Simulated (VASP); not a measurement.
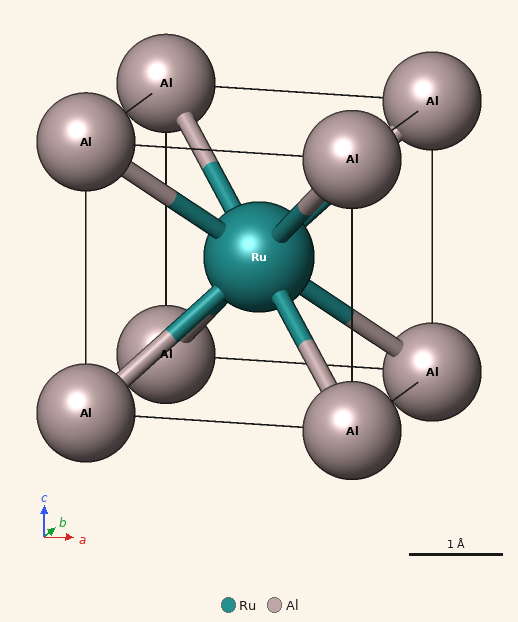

The input geometry (ball-and-stick view of the cell of the calculation, seen slightly off an axis). Near neighbours in the crystal (not all of them lie inside the picture): Ru has 8 Al at 2.59 Å; Al has 8 Ru at 2.59 Å.

## Density-of-states run, with input and output: AlRu (part 1 of 2)

AlRu (2 atoms in the cell), computed with Kohn-Sham DFT of a periodic cell, r2SCAN, DFT+U, VASP PAW PBE potentials, recommended, no spin polarisation (VASP 6.6.1).

The structure derives from an entry of the Crystallography Open Database.

OSZICAR
```
N       E                     dE             d eps       ncg     rms          rms(c)
DAV:   1     0.101574216879E+03    0.10157E+03   -0.93798E+03  1152   0.102E+03
DAV:   2    -0.325487164946E+02   -0.13412E+03   -0.12649E+03  1360   0.300E+02
DAV:   3    -0.346652780592E+02   -0.21166E+01   -0.21083E+01  1512   0.397E+01
DAV:   4    -0.346787903746E+02   -0.13512E-01   -0.13522E-01  1232   0.347E+00
DAV:   5    -0.346789685371E+02   -0.17816E-03   -0.17847E-03  1280   0.397E-01    0.153E+01
DAV:   6    -0.295940800246E+02    0.50849E+01   -0.49878E+00  1120   0.258E+01    0.377E+00
DAV:   7    -0.295790130781E+02    0.15067E-01   -0.45015E-01  1248   0.790E+00    0.221E+00
DAV:   8    -0.296417683350E+02   -0.62755E-01   -0.30840E-02  1152   0.169E+00    0.107E+00
DAV:   9    -0.296707302149E+02   -0.28962E-01   -0.41431E-02  1248   0.180E+00    0.588E-01
DAV:  10    -0.296713405504E+02   -0.61034E-03   -0.41945E-03  1176   0.638E-01    0.301E-01
DAV:  11    -0.296735912972E+02   -0.22507E-02   -0.63895E-03  1168   0.640E-01    0.859E-02
DAV:  12    -0.296724368792E+02    0.11544E-02   -0.64641E-04  1144   0.234E-01    0.486E-02
DAV:  13    -0.296723217554E+02    0.11512E-03   -0.51147E-05  1288   0.733E-02    0.131E-02
DAV:  14    -0.296722784913E+02    0.43264E-04   -0.30267E-06  1208   0.171E-02    0.677E-03
DAV:  15    -0.296722989862E+02   -0.20495E-04   -0.33408E-06  1168   0.160E-02    0.280E-03
DAV:  16    -0.296722899162E+02    0.90699E-05   -0.10801E-06   912   0.114E-02    0.136E-03
DAV:  17    -0.296722898836E+02    0.32669E-07   -0.13839E-07   560   0.376E-03
   1 F= -.29672290E+02 E0= -.29672290E+02  d E =0.000000E+00
```

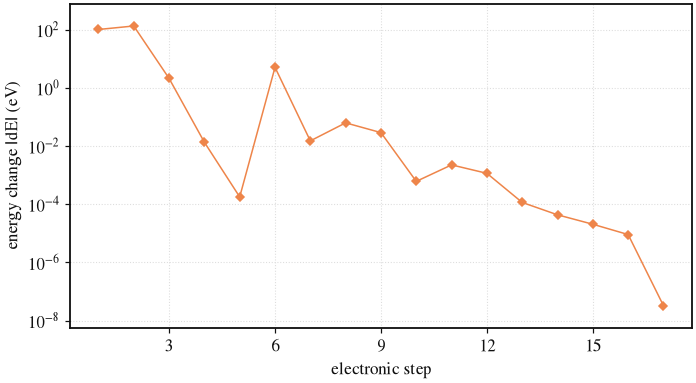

Convergence of the self-consistent field: energy change |dE| against the electronic step. It takes 17 electronic steps. The density is held fixed in the first few steps, and dE rises again when its update begins.

Parts of OUTCAR
```
PREC = Accurate
   ENCUT = 520
   EDIFF = 1E-6
   ISMEAR = -5
   LREAL = False
   LASPH = True
   NELM = 60
   ISIF = 2
   METAGGA = R2SCAN
   LORBIT = 10

 ion  position               nearest neighbor table
   1  0.500  0.500  0.500-   2 2.59   2 2.59   2 2.59   2 2.59   2 2.59   2 2.59   2 2.59   2 2.59

   2  0.000  0.000  0.000-   1 2.59   1 2.59   1 2.59   1 2.59   1 2.59   1 2.59   1 2.59   1 2.59

  LATTYP: Found a simple cubic cell.
 ALAT       =     2.9916000000

  Lattice vectors:

 A1 = (   2.9916000000,   0.0000000000,   0.0000000000)
 A2 = (   0.0000000000,   2.9916000000,   0.0000000000)
 A3 = (   0.0000000000,   0.0000000000,   2.9916000000)

Analysis of symmetry for initial positions (statically):
=====================================================================
 Subroutine PRICEL returns:
 Original cell was already a primitive cell.

 Routine SETGRP: Setting up the symmetry group for a
 simple cubic supercell.

 Subroutine GETGRP returns: Found 48 space group operations
 (whereof 48 operations were pure point group operations)
 out of a pool of 48 trial point group operations.

The static configuration has the point symmetry O_h .

Analysis of symmetry for dynamics (positions and initial velocities):
=====================================================================
 Subroutine PRICEL returns:
 Original cell was already a primitive cell.

 Routine SETGRP: Setting up the symmetry group for a
 simple cubic supercell.

 Subroutine GETGRP returns: Found 48 space group operations
 (whereof 48 operations were pure point group operations)
 out of a pool of 48 trial point group operations.

The dynamic configuration has the point symmetry O_h .

 Subroutine INISYM returns: Found 48 space group operations
 (whereof 48 operations are pure point group operations),
 and found     1 'primitive' translations

----------------------------------------------------------------------------------------

                                     Primitive cell

  volume of cell :      26.7738

  direct lattice vectors                    reciprocal lattice vectors
     2.991600000  0.000000000  0.000000000     0.334269287  0.000000000  0.000000000
     0.000000000  2.991600000  0.000000000     0.000000000  0.334269287  0.000000000
     0.000000000  0.000000000  2.991600000     0.000000000  0.000000000  0.334269287

  length of vectors
     2.991600000  2.991600000  2.991600000     0.334269287  0.334269287  0.334269287

  position of ions in fractional coordinates (direct lattice)
     0.500000000  0.500000000  0.500000000
     0.000000000  0.000000000  0.000000000

  ion indices of the primitive-cell ions
   primitive index   ion index
                 1           1
                 2           2

----------------------------------------------------------------------------------------

 KPOINTS: regular mesh

Automatic generation of k-mesh.
 Grid dimensions read from file:
 generate k-points for:    9    9    9

 Generating k-lattice:

  Cartesian coordinates                     Fractional coordinates (reciprocal lattice)
     0.037141032  0.000000000  0.000000000     0.111111111  0.000000000  0.000000000
     0.000000000  0.037141032  0.000000000     0.000000000  0.111111111  0.000000000
     0.000000000  0.000000000  0.037141032     0.000000000  0.000000000  0.111111111

  Length of vectors
     0.037141032  0.037141032  0.037141032

  Shift w.r.t. Gamma in fractional coordinates (k-lattice)
     0.000000000  0.000000000  0.000000000

 TETIRR: Found    353 inequivalent tetrahedra from     4374

 Subroutine IBZKPT returns following result:
 ===========================================

 Found     35 irreducible k-points:

 Following reciprocal coordinates:
            Coordinates               Weight
  0.000000  0.000000  0.000000      1.000000
  0.111111  0.000000  0.000000      6.000000
  0.222222  0.000000  0.000000      6.000000
  0.333333  0.000000  0.000000      6.000000
  0.444444  0.000000  0.000000      6.000000
  0.111111  0.111111  0.000000     12.000000
  0.222222  0.111111  0.000000     24.000000
  0.333333  0.111111  0.000000     24.000000
  0.444444  0.111111  0.000000     24.000000
  0.222222  0.222222  0.000000     12.000000
  0.333333  0.222222  0.000000     24.000000
  0.444444  0.222222  0.000000     24.000000
  0.333333  0.333333  0.000000     12.000000
  0.444444  0.333333  0.000000     24.000000
  0.444444  0.444444  0.000000     12.000000
  0.111111  0.111111  0.111111      8.000000
  0.222222  0.111111  0.111111     24.000000
  0.333333  0.111111  0.111111     24.000000
  0.444444  0.111111  0.111111     24.000000
  0.222222  0.222222  0.111111     24.000000
  0.333333  0.222222  0.111111     48.000000
  0.444444  0.222222  0.111111     48.000000
  0.333333  0.333333  0.111111     24.000000
  0.444444  0.333333  0.111111     48.000000
 [... further k-points ...]
   k-points           NKPTS =     35   k-points in BZ     NKDIM =     35   number of bands    NBANDS=     16
   number of dos      NEDOS =   2001   number of ions     NIONS =      2
   total plane-waves  NPLWV =  13824
   dimension x,y,z NGX =    24 NGY =   24 NGZ =   24
   dimension x,y,z NGXF=    48 NGYF=   48 NGZF=   48
   ions per type =               1   1
   NGX,Y,Z   is equivalent  to a cutoff of  13.34, 13.34, 13.34 a.u.
   NGXF,Y,Z  is equivalent  to a cutoff of  26.67, 26.67, 26.67 a.u.
 SYSTEM =  unknown system
   PREC   = accura    normal or accurate (medium, high low for compatibility)
   ISTART =      0    job   : 0-new  1-cont  2-samecut
   ICHARG =      2    charge: 1-file 2-atom 10-const
   ISPIN  =      1    spin polarized calculation?
   LNONCOLLINEAR =      F non collinear calculations
   LSORBIT =      F    spin-orbit coupling
   LASPH  =      T    aspherical Exc in radial PAW
   ENCUT  =  520.0 eV  38.22 Ry    6.18 a.u.   5.56  5.56  5.56*2*pi/ulx,y,z
   NELM   =     60;   NELMIN=  2; NELMDL= -5     # of ELM steps
   EDIFF  = 0.1E-05   stopping-criterion for ELM
   LREAL  =      F    real-space projection
   EDIFFG = 0.1E-04   stopping-criterion for IOM
   NSW    =      0    number of steps for IOM
   IBRION =     -1    ionic relax: 0-MD 1-quasi-New 2-CG
   NFREE  =      0    steps in history (QN), initial steepest desc. (CG)
   ISIF   =      2    stress and relaxation
   ISYM   =      2    0-nonsym 1-usesym 2-fastsym
   POTIM  = 0.5000    time-step for ionic-motion
   TEBEG  =    0.0;   TEEND  =   0.0 temperature during run
   PSTRESS=    0.0 pullay stress
   NELECT =      17.0000    total number of electrons
   NUPDOWN=      -1.0000    fix difference up-down
   EMIN   =  10.00;   EMAX   =-10.00  energy-range for DOS
   EFERMI =   0.00;   METHOD = LEGACY
   ISMEAR =    -5;   SIGMA  =   0.05  broadening in eV -4-tet -1-fermi 0-gaus
   EFERMI_NEDOS =   21; number of points for ismear=-14 and -15
   IALGO  =     38    algorithm
   IMIX   =      4    mixing-type and parameters
     AMIX     =   0.40;   BMIX     =  1.00
     AMIX_MAG =   1.60;   BMIX_MAG =  1.00
  volume/ion in A,a.u.               =      13.39        90.34
  Fermi-wavevector in a.u.,A,eV,Ry     =   1.407087  2.659009 26.938090  1.979894
  Thomas-Fermi vector in A             =   2.529382
   LORBIT       =     10    0 simple, 1 ext, 2 COOP (PROOUT), +10 PAW based schemes
 LDA+U is selected, type is set to LDAUTYPE =  2
   angular momentum for each species LDAUL =     2   -1
   U (eV)           for each species LDAUU =   3.5  0.0
   J (eV)           for each species LDAUJ =   0.0  0.0
   METAGGA = R2SCAN    functional components
   LHFCALC =     F    Hartree Fock is set to
   AEXX    =    0.0000 exact exchange contribution
   IVDW    =     0    specifies the selected vdW correction
   LEPSILON=     F    determine dielectric tensor
   LRPA    =     F    only Hartree local field effects (RPA)
 non-spin polarized calculation
 Fermi weights with tetrahedron method with Bloechl corrections
  energy-cutoff  :      520.00
  volume of cell :       26.77
 maximum number of plane-waves:       739
 NGX is ok and might be reduce to    24
   NGX = 11   NGY = 11   NGZ = 11

atom =   1  type =  1  l = 2

 onsite density matrix

spin component  1

  0.7322 -0.0000 -0.0000  0.0000  0.0000
 -0.0000  0.7322 -0.0000  0.0000 -0.0000
 -0.0000 -0.0000  0.4896 -0.0000  0.0000
  0.0000  0.0000 -0.0000  0.7322  0.0000
  0.0000 -0.0000  0.0000  0.0000  0.4896

spin component  2

  0.7322 -0.0000 -0.0000  0.0000  0.0000
 -0.0000  0.7322 -0.0000  0.0000 -0.0000
 -0.0000 -0.0000  0.4896 -0.0000  0.0000
  0.0000  0.0000 -0.0000  0.7322  0.0000
  0.0000 -0.0000  0.0000  0.0000  0.4896

 occupancies and eigenvectors
```

Command: `mpirun -np 1 vasp_std > vasp.out`.
